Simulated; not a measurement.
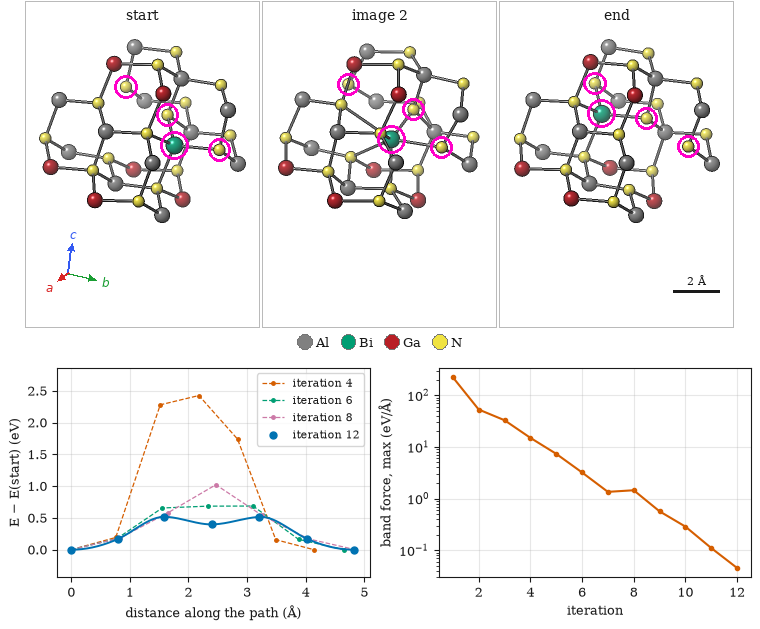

NEB run on a defect cell of composition Al$_{4}$Ga$_{2}$BiN$_{8}$ (15 atoms in the cell). Images are numbered from 0 (start) to 6 (end). The plot follows the band through its iterations. Style: ball-and-stick. Shown: the atoms within 4.6 Å of the middle of the path, slightly off an axis. The atoms that move most are ringed. Bonds to atoms that aren't drawn are left out.

All numbers below come from DFT PBE, scalar-relativistic, plane waves, PAW.

Input
```yaml
crystal:
  lattice:
    - [3.1682734759, 3.1682734759, -4.4631407588]
    - [-3.1682734759, 3.1682734759, 4.4631407588]
    - [3.1682734759, -3.1682734759, 4.4631407588]
  atoms:
    - { symbol: Al, position: [0.5034403996, 0.4995143626, 0.502986663] }
    - { symbol: Al, position: [0.4965596004, -0.0004537366, -0.003926037] }
    - { symbol: Al, position: [0.0034723004, -0.0004537366, 0.502986663] }
    - { symbol: Al, position: [-0.0034723004, 0.4995143626, -0.003926037] }
    - { symbol: Bi, position: [0.5, 0.5174783095, 0.0174783095] }
    - { symbol: Ga, position: [0.5, -0.009212772, 0.490787228] }
    - { symbol: Ga, position: [0.0, 0.5069508465, 0.5069508465] }
    - { symbol: "N", position: [0.2399944506, 0.3675120657, 0.6075065163] }
    - { symbol: "N", position: [0.2614930605, 0.8551259638, 0.1166190242], spin: 0.32 }
    - { symbol: "N", position: [0.7385069395, 0.8551259638, 0.5936329033], spin: 0.32 }
    - { symbol: "N", position: [0.7600055494, 0.3675120657, 0.1275176151] }
    - { symbol: "N", position: [0.2226612965, 0.3649806276, 0.1423193311], spin: 0.12 }
    - { symbol: "N", position: [0.25508379, 0.8834576113, 0.6283738213] }
    - { symbol: "N", position: [0.7773387035, 0.9196580347, 0.1423193311], spin: 0.12 }
    - { symbol: "N", position: [0.74491621, 0.3732900314, 0.6283738213] }
basis:
  ecutwfc: 420
  xc_grid: 2
kpoints:
  mp_grid: { grid: [3, 3, 3], shift: [0.0, 0.0, 0.0] }
hamiltonian:
  xc: pbe
scf:
  occupations: { method: gaussian, width: 0.02 }
output:
  forces: true
magnetization:
  spin_polarized: true
neb:
  images: 5
  f_tol: 0.05
  max_iterations: 70
  order_check: false
  final_atoms:
    - { symbol: Al, position: [0.5034727995, 0.4995474359, 0.5029862531] }
    - { symbol: Al, position: [0.4965272005, -0.0004865464, -0.0039253636] }
    - { symbol: Al, position: [0.0034388172, -0.0004865464, 0.5029862531] }
    - { symbol: Al, position: [-0.0034388172, 0.4995474359, -0.0039253636] }
    - { symbol: Bi, position: [0.0, 0.0174789946, 0.0174789946] }
    - { symbol: Ga, position: [0.5, 0.0069518874, 0.5069518874] }
    - { symbol: Ga, position: [0.0, 0.4907855657, 0.4907855657] }
    - { symbol: "N", position: [0.2385083493, 0.3551247601, 0.5936331094] }
    - { symbol: "N", position: [0.2600059328, 0.8675132071, 0.1275191399] }
    - { symbol: "N", position: [0.7399940672, 0.8675132071, 0.6075072743] }
    - { symbol: "N", position: [0.7614916507, 0.3551247601, 0.1166164108] }
    - { symbol: "N", position: [0.2773402837, 0.4196587445, 0.1423184607] }
    - { symbol: "N", position: [0.2449153967, 0.8732898554, 0.6283744587] }
    - { symbol: "N", position: [0.7226597163, 0.864978177, 0.1423184607] }
    - { symbol: "N", position: [0.7550846033, 0.383459062, 0.6283744587] }
```

Command:
```bash
dft run input.yaml --threads 4 --pin off --max-ram 8192MiB --backend cpu --events-out ev --progress --plain --runs-dir out
```

Did the band converge, and can the barrier be trusted?

The run is converged, with reservations. The band converged in 12 iterations. The largest component of the band force went from 220 to 0.045 eV/Å. The climbing image converged on the top of the path. Its curvatures weren't checked. The first iteration put the highest image at 51.65 eV. The two ends have the same energy, and the highest point, image 2, lies 0.52 eV above the start. The profile has 2 maxima (images 2, 4) with a dip at image 3 (+0.40 eV), so the process runs in steps.

Limits of the set-up: the periodic images lie only 6.3 Å apart, so the values are limited by the cell's size.

Run time: a run of the PBE path search behind this (15 atoms in its input) took 8.4 min (wall time) on 4 threads of AMD EPYC 9R14 (Zen 4), with a peak memory of 2.3 GiB. The host was shared with other jobs. The program was a development build.
